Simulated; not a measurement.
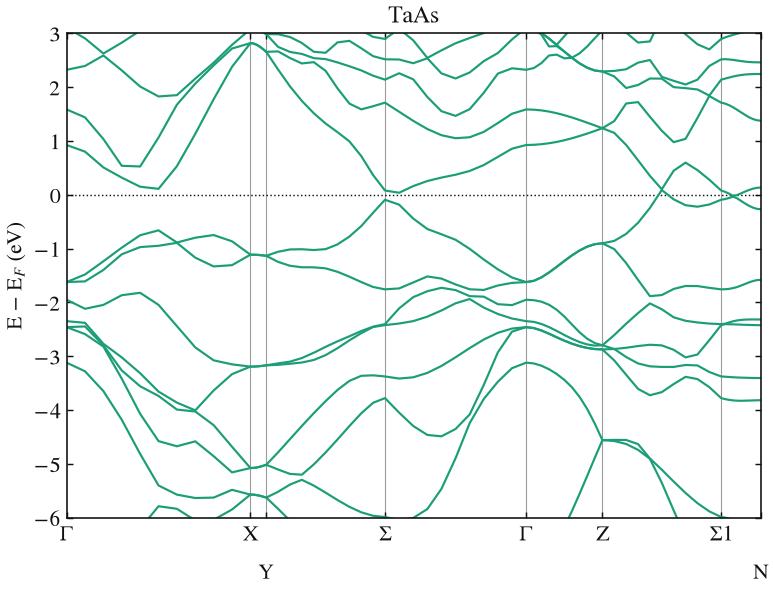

Band structure. Energies are counted from the Fermi level. The path runs straight from each named point to the next.

What lattice type does the k path imply?

A body-centred tetragonal lattice: the path Γ–X–Y–Σ–Γ–Z–Σ1–N runs through the special points of its Brillouin zone.

This input was run:

```yaml
crystal:
  lattice:
    - [-1.7218133622, 1.7218133622, 5.8679415361]
    - [1.7218133622, -1.7218133622, 5.8679415361]
    - [1.7218133622, 1.7218133622, -5.8679415361]
  atoms:
    - { symbol: Ta, position: [0.4999673, 0.4999673, 0.0] }
    - { symbol: Ta, position: [0.2499673, 0.7499673, 0.5] }
    - { symbol: As, position: [0.08263212, 0.08263212, 0.0] }
    - { symbol: As, position: [0.83263212, 0.33263212, 0.5] }
kpoints:
  mp_grid: { grid: [11, 11, 11] }
  band_path:
    path:
      - [0.0, 0.0, 0.0]
      - [-0.5, 0.5, 0.0]
      - [-0.5, 0.5, -0.0430497462]
      - [-0.2715248731, 0.2715248731, -0.2715248731]
      - [0.0, 0.0, 0.0]
      - [0.5, 0.5, -0.5]
      - [0.2715248731, 0.7284751269, -0.7284751269]
      - [0.0, 0.5, -0.5]
    npoints: 10
scf:
  occupations: { method: fermi_dirac, width: 0.05 }
hamiltonian:
  xc: pbesol
  pseudopotentials: { kind: all_electron, lapw: { basis_error: 0.002 } }
output:
  forces: true
  stress: true
  eigenvalues: true
```

System: TaAs, space group I4_1md, 4 atoms in the primitive cell.

Method: PBEsol, all-electron LAPW, no spin polarisation, no spin-orbit coupling, 11×11×11 k mesh, Fermi-Dirac smearing of 0.05 eV.

Does this material conduct, going by its bands?

A metal: bands cross the Fermi level along this path.

Which levels at Y lie nearest to the Fermi level?

At Y the nearest levels lie 1.13 eV below and 2.65 eV above the Fermi level.

Spin-orbit coupling is left out, which matters for Ta and As. The cell is at −4 GPa in this functional. The cell is a database's computed one. Bands are joined in order of energy, so crossings between the computed points show as kinks or gaps. In reduced coordinates of the cell that was run, X is (−0.5, 0.5, 0), Y is (−0.5, 0.5, −0.043), Σ is (−0.272, 0.272, −0.272), Z is (0.5, 0.5, −0.5), Σ1 is (0.272, 0.728, −0.728) and N is (0, 0.5, −0.5).

Time and hardware: the PBEsol band structure behind this (4 atoms in its input) took 5.4 min on 2 threads of Intel Xeon at 2.5 GHz (Skylake/Cascade Lake), with a peak memory of 1.3 GiB. The command was `dft run input.yaml --threads 2 --pin off --max-ram 8192MiB --backend cpu --events-out ev --progress --plain --runs-dir out`. The host was shared with other jobs. The program was a development build.
